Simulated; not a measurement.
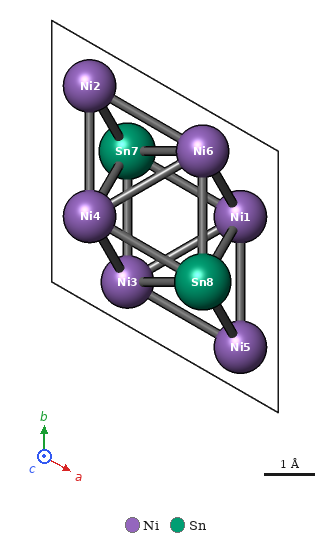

The input geometry (ball-and-stick view of the cell of the calculation, along the c axis; atoms are numbered from 1 in the order of the input). Near neighbours in the crystal (not all of them lie inside the picture): Ni has 8 Ni at 2.61 to 2.64 Å and 4 Sn at 2.61 to 2.64 Å; Sn has 12 Ni at 2.61 to 2.64 Å.

Ni3Sn: single-point calculation

System: Ni3Sn (P6₃/mmc, 8 atoms in the cell).
Method: DFT, PBE, plane waves, PAW, no spin polarisation.

The structure derives from an entry of the Crystallography Open Database. Figures and captions count atoms from 1; the log counts them from 0 in places.

Input
```yaml
crystal:
  lattice:
    - [5.275, 0.0, 0.0]
    - [-2.6375, 4.568284005, 0.0]
    - [0.0, 0.0, 4.234]
  atoms:
    - { symbol: Ni, position: [0.833, 0.666, 0.25] }
    - { symbol: Ni, position: [0.167, 0.833, 0.75] }
    - { symbol: Ni, position: [0.334, 0.167, 0.25] }
    - { symbol: Ni, position: [0.167, 0.334, 0.75] }
    - { symbol: Ni, position: [0.833, 0.167, 0.25] }
    - { symbol: Ni, position: [0.666, 0.833, 0.75] }
    - { symbol: Sn, position: [0.3333333333, 0.6666666667, 0.25] }
    - { symbol: Sn, position: [0.6666666667, 0.3333333333, 0.75] }
basis:
  ecutwfc: 240.0
kpoints:
  mp_grid: { grid: [6, 6, 4] }
hamiltonian:
  xc: pbe
scf:
  occupations: { method: gaussian, width: 0.1 }
output:
  forces: true
  stress: true
  eigenvalues: true
```

Machine: 1 thread of Arm Neoverse V1, 24 GiB of memory available, shared host.

Launch command:
```bash
dft run input.yaml --threads 1 --pin off --max-ram 2560MiB --backend cpu --events-out ev --progress --plain --runs-dir out
```

What the program printed
```
Warning: basis.ecutwfc = 240 eV is below the records' recommended 420 eV, and the density's cutoff is lower with it unless basis.ecutrho_ratio is high enough to keep the records' density cutoff: compare with a run at a higher cutoff
Engine: dft, aarch64-unknown-linux-gnu
Pseudopotentials: kind: paw
Pseudopotential: Ni, paw, valence charge 18, recommended cutoff 420 eV (normal), Ni.paw
Pseudopotential: Sn, paw, valence charge 14, recommended cutoff 420 eV (normal), Sn.paw
Functional definition: PBE
  parameter kappa = 0.804
  parameter beta = 0.06672455060314922
  exchange = pbe_x(kappa = kappa, mu = beta*pi^2/3)
  correlation = pbe_c(beta = beta)
Crystal: 8 atoms, lattice volume = 102.030 Å³
Basis set: ecut = 240 eV, 899 PW (Γ), exchange–correlation on 54×54×48 points (8 copies of the dense FFT grid, shifted against one another)
Bands: 82, of which v1, the nominal top of the filled ones, is band 68 counted from 1 (67 counted from 0)
Symmetry: 24 space group operations
Space group: P63/mmc (ITA 194), of the structure as read, at distance tolerance 4.7e-5 Å
k-points: 21 of 144
Non-local potential: Ni, projectors of the file, l = 0: 3, l = 1: 2, l = 2: 3, l = 3: 1
Non-local potential: Sn, projectors of the file, l = 0: 2, l = 1: 2, l = 2: 2, l = 3: 2
PAW form: soft (Blöchl's): semilocal exchange-correlation on the pseudo side does not see the compensation charge
PAW one-centre angular grid: Ni, 590 points (default); XC on 64 Gauss nodes
PAW one-centre angular grid: Sn, 590 points (default); XC on 64 Gauss nodes
Initial density: superposition of atomic densities (neutral atoms: chi_scale 0, normalization atom), corrected by the library's trained network
Initial wavefunctions: pseudopotential atomic-orbital guess
Functional: x = pbe(κ = 0.804, μ = 0.2195149727645171), c = pbe(β = 0.06672455060314922)
SCF iter   1: F=—  HF=-47066.638497 eV  |F-HF|=—  |Δ(HF+E_count)|=         —  Δρ=6.03e-2  dr2=1.21e0  ethr=1.77e-3  ⟨swp⟩=5.1  Hψ=5723  notcnv=0  defer=25
preconditioner: auto → Kerker (q_TF=auto, 2.862 Å⁻¹)  [metal: Δε(μ)=0.004 eV  Ē_g=11.823 eV  σ=0.100 eV  W_gap=0.02  n_scr=44 (ndim 8)  ℏωp=34.5 eV  f_vac=0.000  D(μ)=5.06/eV (n_scr^D=46)]
SCF iter   2: F=—  HF=-47065.231466 eV  |F-HF|=—  |Δ(HF+E_count)|=    1.41e0  Δρ=2.50e-2  dr2=5.45e-1  ethr=8.86e-4  ⟨swp⟩=2.1  Hψ=3587  notcnv=0  defer=132
SCF iter   3: F=—  HF=-47064.970177 eV  |F-HF|=—  |Δ(HF+E_count)|=   2.61e-1  Δρ=2.02e-2  dr2=3.56e-1  ethr=4.01e-4  ⟨swp⟩=3.0  Hψ=2932  notcnv=0  defer=132
SCF iter   4: F=—  HF=-47064.894502 eV  |F-HF|=—  |Δ(HF+E_count)|=   7.57e-2  Δρ=2.14e-3  dr2=4.92e-3  ethr=2.62e-4  ⟨swp⟩=1.8  Hψ=1702  notcnv=0  defer=132
SCF iter   5: F=—  HF=-47064.894333 eV  |F-HF|=—  |Δ(HF+E_count)|=   1.69e-4  Δρ=4.16e-4  dr2=1.89e-4  ethr=3.61e-6  ⟨swp⟩=1.4  Hψ=2007  notcnv=0  defer=132
SCF iter   6: F=—  HF=-47064.894307 eV  |F-HF|=—  |Δ(HF+E_count)|=   2.61e-5  Δρ=1.19e-4  dr2=1.34e-5  ethr=1.39e-7  ⟨swp⟩=2.4  Hψ=2223  notcnv=0  defer=132
SCF iter   7: F=—  HF=-47064.894430 eV  |F-HF|=—  |Δ(HF+E_count)|=   1.22e-4  Δρ=2.19e-5  dr2=4.51e-7  ethr=9.87e-9  ⟨swp⟩=2.0  Hψ=2264  notcnv=0  defer=132
SCF iter   8: F=-47064.894430 eV  HF=-47064.894430 eV  |F-HF|=2.71e-8  |Δ(HF+E_count)|=   2.98e-8  Δρ=6.62e-6  dr2=4.44e-8  ethr=7.35e-11  ⟨swp⟩=9.2  Hψ=7411  notcnv=0
SCF 1 converged in 8 iterations: F = -47064.894430 eV  dr2 = 4.44e-8
  greatest PAW one-centre occupation: 1.014 electrons in one spin orbital (limit 2), on the Ni atom at site 4 (counted from 0), in its partial waves of l = 1
```

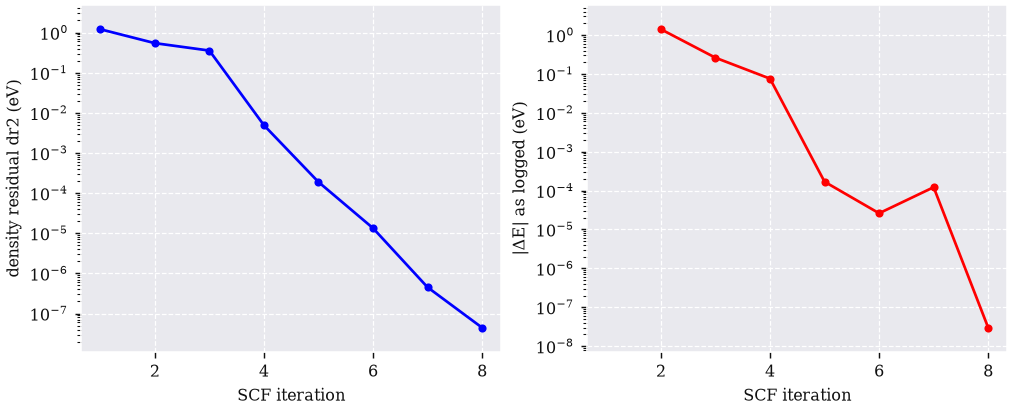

Convergence of the self-consistent field: density residual dr2 and size of the energy change against the SCF iteration. The residual falls at every step.

```
SCF converged after 8 iterations
Free energy (F): -47064.894430 eV
Harris-Foulkes:  -47064.894430 eV  (|F-HF|=2.71e-8)
Internal energy: -47064.871886 eV  (E = F + TS)
E sigma→0 (E₀):  -47064.883158 eV
Entropy (-TS):   -0.022544 eV (-2.818 meV/atom)
Fermi energy:    17.513978 eV
--- Per-component energies (eV) ---
  E_band       = -1742.181051
  E_kinetic    = 2170.927505
  E_local      = -23204.490183  (includes V_loc(G=0)·N_el)
  E_nonlocal   = 3932.752434
  E_hartree    = 10252.058648
  E_xc         = -1279.772367
  E_vxc        = -856.242021  (∫ρ·V_xc dr)
  E_paw        = -18255.489863  (= ΣΔE_a)
  E_vpaw       = -4289.232412  (= ΣTr[D̂ρ^β])
  E_aug_tail   = -0.041462  (compensation charges beyond the density's cutoff)
  E_ewald      = -20680.816597
  E_smearing   = -0.022544  (= −TS)
  E_closure    = 0.000000  (closes the sum)
  Σ components = -47064.894430   (vs F -47064.894430, Δ=0.00e0)
--- Forces (eV/Å), atoms counted from 1 ---
  atom   1  Ni    -0.00000000     0.48862712     0.00000000
  atom   2  Ni    -0.42316350     0.24431356     0.00000000
  atom   3  Ni    -0.42316350    -0.24431356     0.00000000
  atom   4  Ni     0.00000000    -0.48862712     0.00000000
  atom   5  Ni     0.42316350    -0.24431356     0.00000000
  atom   6  Ni     0.42316350     0.24431356     0.00000000
  atom   7  Sn    -0.00000000     0.00000000     0.00000000
  atom   8  Sn     0.00000000    -0.00000000     0.00000000
  max |Σ_I F_I| component: 1.69e-16 eV/Å
--- Stress (GPa, compression-positive) ---
        9.636841       0.000000       0.000000
        0.000000       9.636841       0.000000
        0.000000       0.000000       5.588226
  P = ⅓ Tr σ = 8.2873 GPa (82.873 kbar)
--- Band table (eV; the first three rows and the last of 21) ---
  k-point 0: bands = ["-85.8831", "-85.8722", "-85.8722", "-85.8692", "-85.8671", "-85.8671", "-46.1540", "-46.1275", "-46.1275", "-46.1202", "-46.1202", "-46.1075", "-46.0936", "-46.0818", "-46.0769", "-46.0730", "-46.0730", "-46.0659", "-46.0641", "-46.0641", "-46.0552", "-46.0552", "-46.0354", "-46.0354", "-4.1616", "-4.1467", "-4.1467", "-4.1382", "-4.1382", "-4.1256", "-4.1256", "-4.1190", "-4.0712", "-4.0712", "6.1640", "10.0643", "13.3548", "13.3548", "13.6568", "13.6641", "13.6641", "14.1222", "14.1694", "14.6445", "14.6445", "14.9460", "14.9460", "15.1433", "15.3657", "15.5396", "15.6287", "15.7542", "15.7542", "15.7948", "15.7948", "16.3482", "16.3482", "16.4344", "16.4344", "16.6532", "16.6532", "16.6945", "16.6945", "17.0771", "17.1592", "17.1964", "17.2587", "17.6653", "17.7571", "17.7571", "18.6477", "18.6477", "20.1324", "22.0500", "23.6613", "23.6613", "24.6178", "24.6178", "24.8991", "25.2980", "26.3391", "26.3391"]
  k-point 1: bands = ["-85.8787", "-85.8676", "-85.8676", "-85.8662", "-85.8662", "-85.8659", "-46.1398", "-46.1180", "-46.1180", "-46.1180", "-46.1180", "-46.0852", "-46.0845", "-46.0780", "-46.0780", "-46.0567", "-46.0558", "-46.0482", "-46.0359", "-46.0359", "-45.9938", "-45.9938", "-45.9853", "-45.9853", "-4.1597", "-4.1597", "-4.1505", "-4.1505", "-4.1189", "-4.1170", "-4.0808", "-4.0808", "-4.0450", "-4.0450", "6.6852", "9.6554", "12.8674", "13.4703", "13.6084", "13.6084", "14.0942", "14.0942", "14.4398", "14.7666", "14.7666", "14.8418", "14.8418", "15.0935", "15.3353", "15.7277", "15.7277", "15.8686", "16.0418", "16.0418", "16.2471", "16.3717", "16.3717", "16.3755", "16.3755", "16.6302", "16.6302", "16.6710", "16.6710", "16.7975", "16.9034", "17.2151", "17.2529", "17.4257", "17.4257", "17.6252", "18.3522", "18.3522", "20.3716", "22.1459", "22.2791", "22.2791", "22.7860", "22.7860", "23.6049", "28.2426", "28.3607", "28.3607"]
  k-point 2: bands = ["-85.8713", "-85.8713", "-85.8640", "-85.8640", "-85.8640", "-85.8640", "-46.1092", "-46.1092", "-46.1092", "-46.1092", "-46.1025", "-46.1025", "-46.0533", "-46.0533", "-46.0533", "-46.0533", "-46.0255", "-46.0255", "-46.0208", "-46.0208", "-45.9759", "-45.9759", "-45.9759", "-45.9759", "-4.1511", "-4.1511", "-4.1511", "-4.1511", "-4.0936", "-4.0936", "-4.0531", "-4.0531", "-4.0531", "-4.0531", "8.1113", "8.1113", "12.7516", "12.7516", "14.1409", "14.1409", "14.1409", "14.1409", "15.0553", "15.0553", "15.0578", "15.0578", "15.0578", "15.0578", "15.5421", "15.5421", "15.7831", "15.7831", "15.7831", "15.7831", "16.3389", "16.3389", "16.3389", "16.3389", "16.4193", "16.4193", "16.7524", "16.7524", "16.7524", "16.7524", "17.3243", "17.3243", "17.3246", "17.3246", "17.4170", "17.4170", "17.4170", "17.4170", "20.4097", "20.4097", "21.7252", "21.7252", "21.7252", "21.7252", "28.3901", "28.3901", "30.9589", "30.9589"]
  k-point 20: bands = ["-85.8670", "-85.8670", "-85.8670", "-85.8670", "-85.8668", "-85.8668", "-46.1138", "-46.1138", "-46.0960", "-46.0960", "-46.0869", "-46.0869", "-46.0546", "-46.0546", "-46.0418", "-46.0418", "-46.0315", "-46.0315", "-46.0269", "-46.0269", "-46.0104", "-46.0104", "-45.9794", "-45.9794", "-4.1327", "-4.1327", "-4.1046", "-4.1046", "-4.1044", "-4.1044", "-4.0770", "-4.0770", "-4.0683", "-4.0683", "9.0798", "9.0798", "11.3644", "11.3644", "12.6488", "12.6488", "14.5375", "14.5375", "14.6042", "14.6042", "15.0518", "15.0518", "15.1200", "15.1200", "15.2672", "15.2672", "15.7558", "15.7558", "15.9437", "15.9437", "16.0721", "16.0721", "16.3046", "16.3046", "16.4015", "16.4015", "16.7168", "16.7168", "16.7343", "16.7343", "16.9290", "16.9290", "17.1339", "17.1339", "17.1831", "17.1831", "20.0671", "20.0671", "21.7521", "21.7521", "22.4860", "22.4860", "27.1556", "27.1556", "27.4682", "27.4682", "28.2887", "28.2887"]
```

Key numbers

| quantity | value |
| --- | --- |
| outcome | converged |
| space group (tolerance 0.01 Å) | P6₃/mmc (194) |
| electrons treated | 136 |
| free energy | −47064.8944 eV |
| Fermi energy | 17.514 eV |
| gap on the k-point mesh | none (metallic) |
| pressure | 8.29 GPa |
| largest force (length of the vector) | 0.489 eV/Å |
| wall time | 6.5 s |
| peak memory | 0.37 GiB |

Remarks

These settings are looser than, or depart from, a standard set-up, so the numbers are not reference values for this system. The k-point mesh is coarse (a preliminary or cheap run), so energies and forces are approximate. The program warns: the cutoff is below the recommended one. The run has no spin polarisation, so a magnetic state may lie lower.
